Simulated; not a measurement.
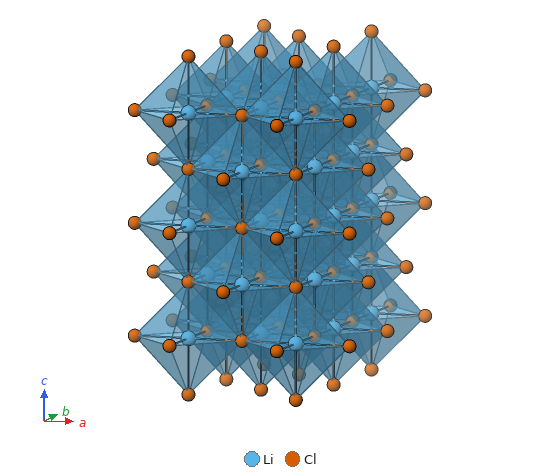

Polyhedra are drawn about Li (bonds: Cl–Li below 2.9 Å); other atoms are plain spheres.

LiCl (space group Fm-3m, No. 225). Coordinates: the geometry relaxed with the program, DFT, HSE06, plane waves, PAW.

What figure surrounds each Li atom, and what does it share with the other drawn polyhedra?

Answer. Li: LiCl6 octahedron, sharing corners with six neighbours and edges with twelve neighbours.

How do these polyhedra hang together as a whole?

Answer. They form a three-dimensional framework of corner- and edge-sharing octahedra.

How far apart are the centres of linked polyhedra?

Answer. Centre to centre across a shared corner: 5.11 Å; across a shared edge: 3.62 Å.

The HSE06 relaxation behind this (2 atoms in its input) took 18 s (wall time) on 2 threads of Intel Xeon 6975P-C (Granite Rapids). The host was shared, so the time is rough. The program was a development build.
